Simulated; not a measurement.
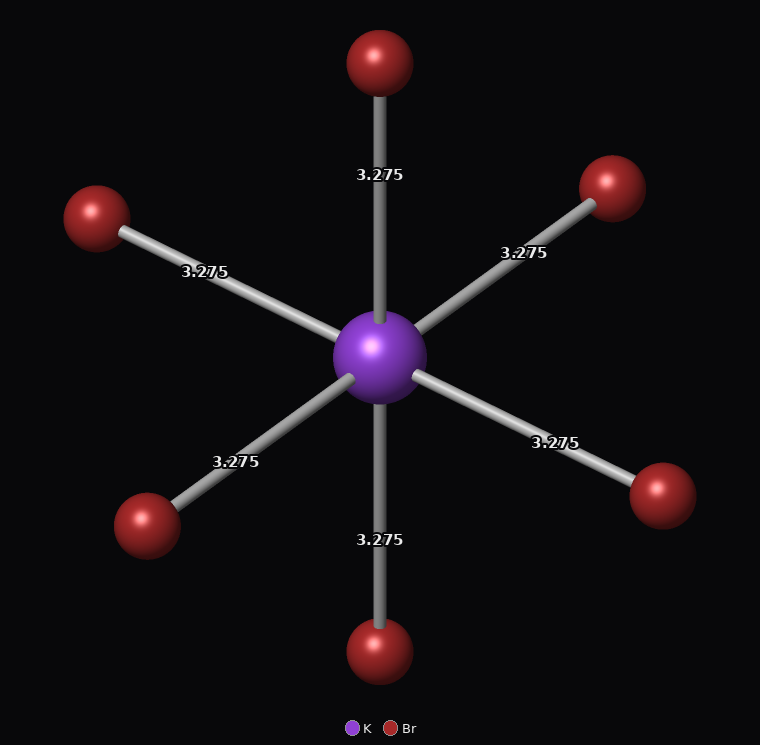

The surroundings of site K1 (at 0.000, 0.000, 0.000) in KBr in space group Fm-3m, with bond lengths in Å.

The cell is taken from a calculation's input that goes back to an entry of the Crystallography Open Database (an earlier step may have relaxed or displaced it).

```
CELL_PARAMETERS angstrom
6.55003 0.00000 0.00000
0.00000 6.55003 0.00000
0.00000 0.00000 6.55003
ATOMIC_POSITIONS crystal
K 0.00000 0.00000 0.00000
Br 0.50000 0.00000 0.00000
K 0.00000 0.50000 0.50000
Br 0.50000 0.50000 0.50000
K 0.50000 0.00000 0.50000
Br 0.00000 0.00000 0.50000
K 0.50000 0.50000 0.00000
Br 0.00000 0.50000 0.00000
```

Bond valence s = exp((R0 − d)/b), R0 fitted to published crystal structures with b = 0.37 Å; R0 in Å: K+–Br 2.661.

Calculate the bond-valence sum of K1 from the bonds drawn.

6 × 0.190 = 1.14 v.u., against a formal valence of 1: overbonded (bonds short for this ion) by 0.14.

And over the whole structure?

| site | x, y, z | formal valence | bond-valence sum | difference |
| --- | --- | --- | --- | --- |
| K1 | 0.000, 0.000, 0.000 | +1 | 1.14 | 0.14 |
| Br1 | 0.500, 0.000, 0.000 | −1 | 1.14 | 0.14 |

These sums include all anions within 5 Å. The global instability index (root mean square of the differences over all atoms) is 0.14 v.u.: moderate strain, common in real structures. The cell was not relaxed for this table, and a volume that is off by a few per cent shifts all sums together.

Run time: the PBEsol single point behind this (2 atoms in its input) took 2.5 s (wall time) on 4 threads (processor not recorded). The program was a development build.
